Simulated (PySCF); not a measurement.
**Mo: 7 runs along one coordinate**

System: Mo (Im-3m, 1 atom in the cell).
Method: Kohn-Sham DFT of a periodic cell in Gaussian orbitals, LDA, DZVP-MOLOPT-SR/GTH-PBE, no spin polarisation (PySCF 2.14.0).

The 7 runs differ only in the geometry, by an even scaling of the cell at fixed fractional positions. The structure derives from a Materials Project entry.

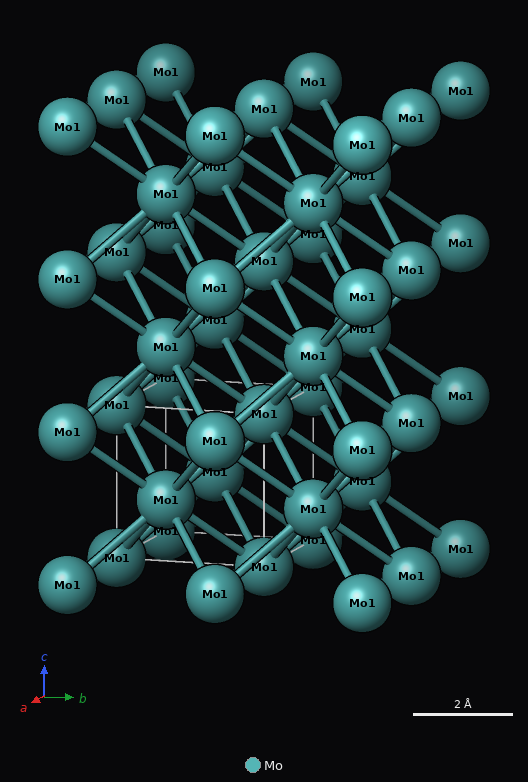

Figure 1. The structure of run 4 (ball-and-stick view of the cell 2 times as large as that of the calculation, set on its symmetry axes, repeated 2 × 2 × 3, seen slightly off an axis; atoms are numbered from 1 in the order of the input). An atom can appear more than once, as a periodic image.

### Input file of run 4
```python
import json
import numpy as np
from pyscf.pbc import gto, scf, dft, df
from pyscf.pbc.tools import pyscf_ase
import spglib
from ase import Atoms
from ase.io import read

conv = read('Mo.cif')
a, x, z = spglib.find_primitive((conv.cell[:], conv.get_scaled_positions(), conv.numbers), symprec=1e-4)
atoms = Atoms(z, cell=a, scaled_positions=x, pbc=True)
cell = pyscf_ase.cell_from_ase(atoms)
cell.basis = 'DZVP-MOLOPT-SR-GTH-q14'
cell.pseudo = 'GTH-PBE-q14'
cell.ke_cutoff = 76  # hartree
cell.exp_to_discard = 0.02
cell.precision = 1e-08
cell.space_group_symmetry = True
cell.symmorphic = False
cell.max_memory = 5880  # MB
cell.verbose = 4
cell.build()

res = {}
kpts = cell.make_kpts([4, 4, 4], space_group_symmetry=True, time_reversal_symmetry=True)
cell.space_group_symmetry = False  # the mesh holds the operations; no search on the supercells of the integral code
mf = dft.KRKS(cell, kpts, xc='LDA_X,LDA_C_PW')
mf = mf.multigrid_numint()
mf = mf.smearing(sigma=0.00183747, method='fermi')  # hartree
mf.conv_tol = 1e-07
mf.max_cycle = 60

atoms.calc = pyscf_ase.PySCF(method=mf)
print('ASE energy = %.8f eV' % atoms.get_potential_energy())
mf = atoms.calc.method_scan
res.update(converged=bool(mf.converged), e_tot=mf.e_tot, nelec=cell.nelectron, nao=cell.nao, mesh=list(map(int, cell.mesh)), a=cell.lattice_vectors().tolist(), coords=cell.atom_coords().tolist(),
           mo_energy=[np.real(x).tolist() for x in mf.mo_energy], mo_occ=[np.real(x).tolist() for x in mf.mo_occ])
res.update(e_free=mf.e_free, e_zero=mf.e_zero)
res.update(kpts=kpts.kpts_scaled_ibz.tolist(), weights=kpts.weights_ibz.tolist())
res['parts'] = {k: float(np.real(v)) for k, v in mf.scf_summary.items() if np.isscalar(v)}
json.dump(res, open('results.json', 'w'))
if not mf.converged:
    raise SystemExit('SCF not converged')

print('levels (eV)')
for i, kp in enumerate(res['kpts'][:40]):
    print('k %7.4f %7.4f %7.4f  ' % tuple(kp), ' '.join('%.3f' % (x * 27.211386) for x in res['mo_energy'][i][:12]))

mf = mf.to_khf()  # unfold to the whole mesh
kpts = mf.kpts
# Mulliken populations
dm, s = np.asarray(mf.make_rdm1()), np.asarray(mf.get_ovlp())
sites = cell.aoslice_by_atom()[:, 2:]
tot = np.einsum('kij,kji->i', dm, s).real / len(kpts)
res['mulliken'] = [cell.atom_charge(i) - tot[a0:a1].sum() for i, (a0, a1) in enumerate(sites)]
print('Mulliken charges', np.round(res['mulliken'], 5))
res['done'] = True
json.dump(res, open('results.json', 'w'))
```

### File Mo.cif of run 4
```
data_Mo
_cell_length_a 3.16761794
_cell_length_b 3.16761794
_cell_length_c 3.16761794
_cell_angle_alpha 90.00000000
_cell_angle_beta 90.00000000
_cell_angle_gamma 90.00000000
_space_group_name_H-M_alt 'Im-3m'
_space_group_name_Hall '-I 4 2 3'
_space_group_IT_number 229
loop_
_space_group_symop_operation_xyz
'x,y,z'
'-x,-y,-z'
'-y,x,z'
'y,-x,-z'
'-x,-y,z'
'x,y,-z'
'y,-x,z'
'-y,x,-z'
'x,-y,-z'
'-x,y,z'
'-y,-x,-z'
'y,x,z'
'-x,y,-z'
'x,-y,z'
'y,x,-z'
'-y,-x,z'
'z,x,y'
'-z,-x,-y'
'z,-y,x'
'-z,y,-x'
'z,-x,-y'
'-z,x,y'
'z,y,-x'
'-z,-y,x'
'-z,x,-y'
'z,-x,y'
'-z,-y,-x'
'z,y,x'
'-z,-x,y'
'z,x,-y'
'-z,y,x'
'z,-y,-x'
'y,z,x'
'-y,-z,-x'
'x,z,-y'
'-x,-z,y'
'-y,z,-x'
'y,-z,x'
'-x,z,y'
'x,-z,-y'
'-y,-z,x'
'y,z,-x'
'-x,-z,-y'
'x,z,y'
'y,-z,-x'
'-y,z,x'
'x,-z,y'
'-x,z,-y'
'x+1/2,y+1/2,z+1/2'
'-x+1/2,-y+1/2,-z+1/2'
'-y+1/2,x+1/2,z+1/2'
'y+1/2,-x+1/2,-z+1/2'
'-x+1/2,-y+1/2,z+1/2'
'x+1/2,y+1/2,-z+1/2'
'y+1/2,-x+1/2,z+1/2'
'-y+1/2,x+1/2,-z+1/2'
'x+1/2,-y+1/2,-z+1/2'
'-x+1/2,y+1/2,z+1/2'
'-y+1/2,-x+1/2,-z+1/2'
'y+1/2,x+1/2,z+1/2'
'-x+1/2,y+1/2,-z+1/2'
'x+1/2,-y+1/2,z+1/2'
'y+1/2,x+1/2,-z+1/2'
'-y+1/2,-x+1/2,z+1/2'
'z+1/2,x+1/2,y+1/2'
'-z+1/2,-x+1/2,-y+1/2'
'z+1/2,-y+1/2,x+1/2'
'-z+1/2,y+1/2,-x+1/2'
'z+1/2,-x+1/2,-y+1/2'
'-z+1/2,x+1/2,y+1/2'
'z+1/2,y+1/2,-x+1/2'
'-z+1/2,-y+1/2,x+1/2'
'-z+1/2,x+1/2,-y+1/2'
'z+1/2,-x+1/2,y+1/2'
'-z+1/2,-y+1/2,-x+1/2'
'z+1/2,y+1/2,x+1/2'
'-z+1/2,-x+1/2,y+1/2'
'z+1/2,x+1/2,-y+1/2'
'-z+1/2,y+1/2,x+1/2'
'z+1/2,-y+1/2,-x+1/2'
'y+1/2,z+1/2,x+1/2'
'-y+1/2,-z+1/2,-x+1/2'
'x+1/2,z+1/2,-y+1/2'
'-x+1/2,-z+1/2,y+1/2'
'-y+1/2,z+1/2,-x+1/2'
'y+1/2,-z+1/2,x+1/2'
'-x+1/2,z+1/2,y+1/2'
'x+1/2,-z+1/2,-y+1/2'
'-y+1/2,-z+1/2,x+1/2'
'y+1/2,z+1/2,-x+1/2'
'-x+1/2,-z+1/2,-y+1/2'
'x+1/2,z+1/2,y+1/2'
'y+1/2,-z+1/2,-x+1/2'
'-y+1/2,z+1/2,x+1/2'
'x+1/2,-z+1/2,y+1/2'
'-x+1/2,z+1/2,-y+1/2'
loop_
_atom_site_label
_atom_site_type_symbol
_atom_site_symmetry_multiplicity
_atom_site_Wyckoff_symbol
_atom_site_fract_x
_atom_site_fract_y
_atom_site_fract_z
_atom_site_occupancy
Mo1 Mo 2 a 0.0000000000 0.0000000000 0.0000000000 1
```

Command:
```bash
OMP_NUM_THREADS=4 python -u run.py > log
```

Lattice vectors (Å) and fractional positions of run 4:
```
  -1.583809    1.583809    1.583809
   1.583809   -1.583809    1.583809
   1.583809    1.583809   -1.583809
Mo  0.000000  0.000000  0.000000
```

Run 6 has the same physical settings and fractional positions; its lattice vectors (Å) are:
```
  -1.604651    1.604651    1.604651
   1.604651   -1.604651    1.604651
   1.604651    1.604651   -1.604651
```

### Results, with one run withheld

| run | volume per atom (Å³) | free energy per atom, from the lowest run given (meV) |
| --- | --- | --- |
| 1 | 14.938 | 4.33 |
| 2 | 15.256 | 0.00 |
| 3 | 15.574 | 8.03 |
| 4 | 15.892 | 27.09 |
| 5 | 16.209 | 55.99 |
| 6 | 16.527 | ? |
| 7 | 16.845 | 139.13 |

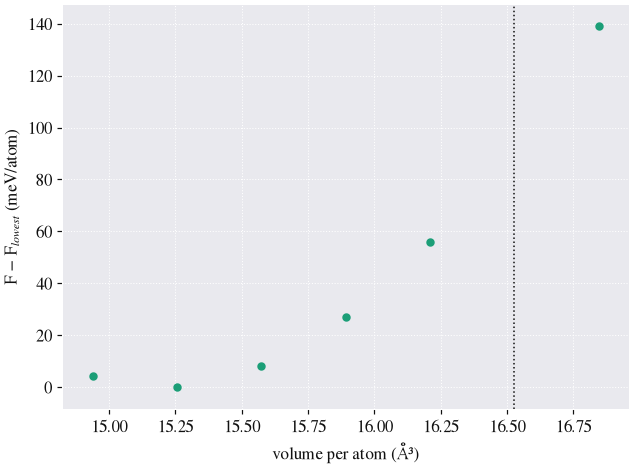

Figure 2. Free energy per atom of the runs given; the dotted line marks run 6.

Estimate the energy of run 6 from the others.

A cubic polynomial in V^(−2/3) (the Birch–Murnaghan form), fitted to the 6 runs given, misses them by at most 0.04 meV per atom. With x = V^(−2/3) − 0.15905 Å⁻², it reads F = 18.268 − 9442.8 x + 1.1995e+06 x² + 2.0432e+06 x³ (meV per atom). At run 6 it gives 93.64 meV per atom, and the run itself gives 93.65. The fit has its minimum at 15.203 Å³ per atom, where V d²F/dV² gives 304 GPa: the bulk modulus at this level, since symmetry fixes the shape and the positions.

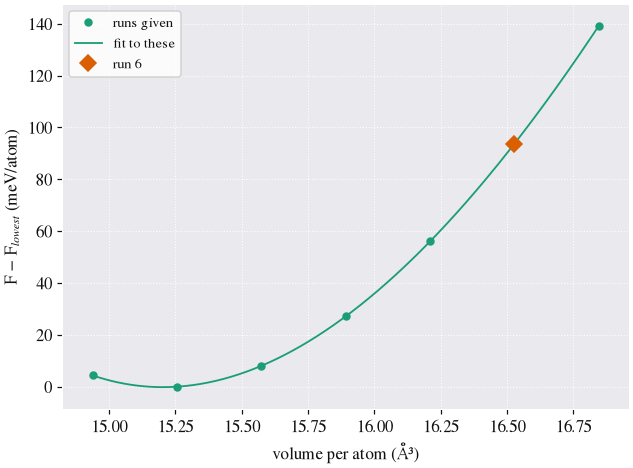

Figure 3. The fit and the withheld run.

### Output, shortened to warnings, some set-up lines, iterations and results (run 6)
```
k-points in IBZ                         weights
k-points in IBZ                         weights
k-points in IBZ                         weights
[...]
cycle= 1 E= -67.9214276398077  delta_E= -0.226  |g|= 5.25  |ddm|= 30.1
cycle= 2 E= -67.9637076488419  delta_E= -0.0423  |g|= 4.28  |ddm|= 34.2
cycle= 3 E= -68.132595731925  delta_E= -0.169  |g|= 0.054  |ddm|=   16
cycle= 4 E= -68.132614224341  delta_E= -1.85e-05  |g|= 0.00679  |ddm|= 0.191
cycle= 5 E= -68.132614683583  delta_E= -4.59e-07  |g|= 0.000201  |ddm|= 0.0239
cycle= 6 E= -68.1326146841646  delta_E= -5.82e-10  |g|= 8.69e-07  |ddm|= 0.000725
    sigma = 0.00183747  Optimized mu = 0.730442525732  entropy = 0.00125145543725
nelec by numeric integration = 13.999999999999988
    Total E(T) = -68.1326146841656  Free energy = -68.1326169836774  E0 = -68.1326158339215
Extra cycle  E= -68.1326146841656  delta_E= -9.66e-13  |g|= 7.59e-07  |ddm|= 5.92e-06
converged SCF energy = -68.1326146841656
ASE energy = -1853.98287872 eV
levels (eV)
k  0.0000  0.0000  0.0000   -42.506 -14.811 -14.811 -14.811 12.869 18.741 18.741 18.741 21.584 21.584 37.931 37.931
k  0.0000 -0.0000  0.2500   -42.404 -15.430 -15.007 -14.815 14.801 17.679 18.500 21.021 21.084 21.726 36.722 37.026
k  0.0000 -0.0000  0.5000   -42.301 -16.012 -15.197 -14.819 14.929 16.825 21.459 21.584 22.160 24.499 30.908 34.224
k  0.0000 -0.0000  0.7500   -42.404 -15.430 -15.007 -14.815 14.801 17.679 18.500 21.021 21.084 21.726 36.722 37.026
k  0.0000  0.2500 -0.0000   -42.404 -15.430 -15.007 -14.815 14.801 17.679 18.500 21.021 21.084 21.726 36.722 37.026
k  0.0000  0.2500  0.2500   -42.301 -15.794 -15.319 -14.938 16.198 17.192 18.303 21.252 22.311 25.902 32.063 33.679
k  0.0000  0.2500  0.5000   -42.301 -15.794 -15.319 -14.938 16.198 17.192 18.303 21.252 22.311 25.902 32.063 33.679
k  0.0000  0.2500  0.7500   -42.404 -15.430 -15.007 -14.815 14.801 17.679 18.500 21.021 21.084 21.726 36.722 37.026
k  0.0000  0.5000 -0.0000   -42.301 -16.012 -15.197 -14.819 14.929 16.825 21.459 21.584 22.160 24.499 30.908 34.224
k  0.0000  0.5000  0.2500   -42.301 -15.794 -15.319 -14.938 16.198 17.192 18.303 21.252 22.311 25.902 32.063 33.679
k  0.0000  0.5000  0.5000   -42.301 -16.012 -15.197 -14.819 14.929 16.825 21.459 21.584 22.160 24.499 30.908 34.224
k  0.0000  0.5000  0.7500   -42.301 -15.794 -15.319 -14.938 16.198 17.192 18.303 21.252 22.311 25.902 32.063 33.679
k  0.0000  0.7500 -0.0000   -42.404 -15.430 -15.007 -14.815 14.801 17.679 18.500 21.021 21.084 21.726 36.722 37.026
k  0.0000  0.7500  0.2500   -42.404 -15.430 -15.007 -14.815 14.801 17.679 18.500 21.021 21.084 21.726 36.722 37.026
k  0.0000  0.7500  0.5000   -42.301 -15.794 -15.319 -14.938 16.198 17.192 18.303 21.252 22.311 25.902 32.063 33.679
k  0.0000  0.7500  0.7500   -42.301 -15.794 -15.319 -14.938 16.198 17.192 18.303 21.252 22.311 25.902 32.063 33.679
k  0.2500  0.0000 -0.0000   -42.404 -15.430 -15.007 -14.815 14.801 17.679 18.500 21.021 21.084 21.726 36.722 37.026
k  0.2500  0.0000  0.2500   -42.301 -15.794 -15.319 -14.938 16.198 17.192 18.303 21.252 22.311 25.902 32.063 33.679
k  0.2500 -0.0000  0.5000   -42.301 -15.794 -15.319 -14.938 16.198 17.192 18.303 21.252 22.311 25.902 32.063 33.679
k  0.2500  0.0000  0.7500   -42.404 -15.430 -15.007 -14.815 14.801 17.679 18.500 21.021 21.084 21.726 36.722 37.026
[...]
```

Notes: Points of doubt noted for this run: coarse mesh. The k-point mesh may be coarse for a cell of this size, so the results may not be converged.

Run times: 7 timed runs behind this took 49 to 69 s of wall time each (median 62 s), on 4 threads of Intel Xeon at 2.5 GHz (Skylake/Cascade Lake). The hosts were shared with other jobs.
